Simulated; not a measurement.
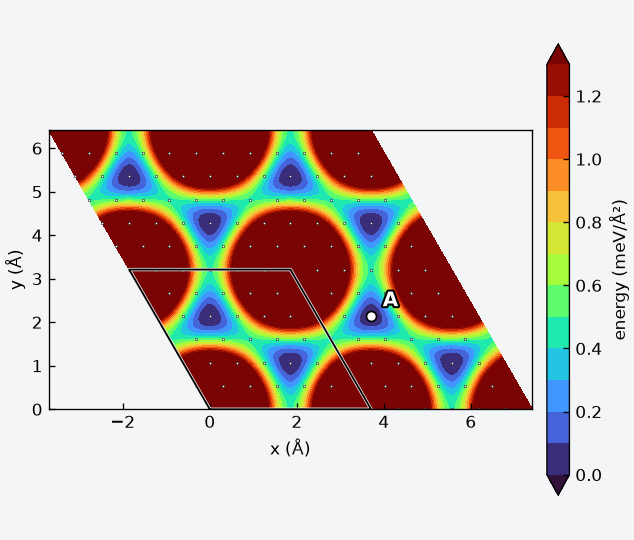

A bilayer of two PtSe₂ sheets (1T type), the upper one turned by 180 degrees about the normal (6 atoms in the cell). The upper layer of a bilayer is slid over the lower one; relaxed at each slide: nothing; the origin of the map has Se4 above Se3; the distance between the facing planes is held at 3.51 Å. Places are given modulo a cell vector. The map is drawn in real space over the plane of the slide. The scan uses a 6 × 6 grid; 7 points were computed and 29 follow by symmetry. Energies are in meV/Å², from the lowest grid point. At a held distance the lowest stacking need not be the one that binds best once the distance relaxes. Level of theory: DFT PBE+D3(BJ), scalar-relativistic, plane waves, PAW. Settings: cutoff 420 eV, k-mesh 9×9×1, gaussian smearing 0.05 eV, no spin polarisation.

The picture shows filled contours, dots at the grid points, the outline of one cell of the 2 × 2 shown, one colour for all values above the top of the scale, the point A. Between grid points the surface is interpolated.

Question: Find the lowest pass out of the well at A.

Answer: The easiest path leads from the well at (2/6, 4/6) of the cell vectors to a well of about the same depth at (4/6, 2/6) of the cell vectors. Its highest point lies about 0.48 meV/Å² above the bottom of the first well on the interpolated surface, at (0/6, 3/6) of the cell vectors. This is the barrier on the constrained surface; relaxing the other coordinates would change it.

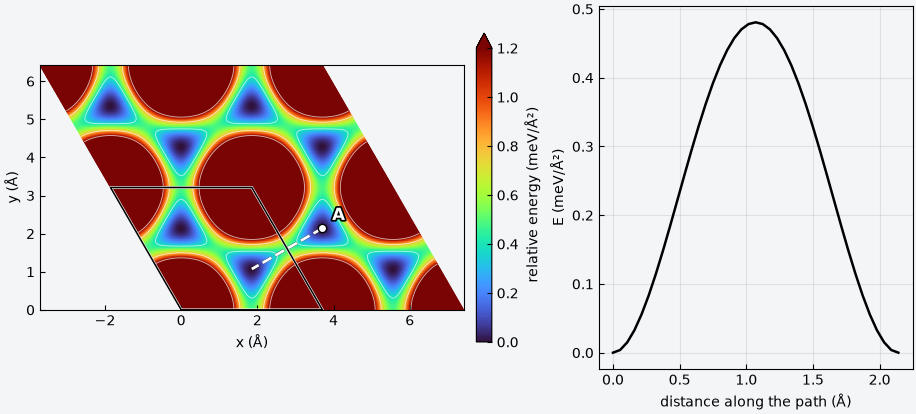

The picture shows a smooth colour map with a few white contour lines, a line along the lowest path, the outline of one cell of the 2 × 2 shown, one colour for all values above the top of the scale, the energy along the path at the right. Between grid points the surface is interpolated.

PAW datasets: the set soft_1.

Run time: a run of the calculation behind this (6 atoms in its input) took 2.5 min (wall time) on 2 threads of Intel Xeon Platinum 8375C (Ice Lake). The command was `dft run input.yaml --threads 2 --pin off --max-ram 6144MiB --backend cpu --events-out ev --progress --plain --runs-dir out`. The host was shared with other jobs. The program was a development build.
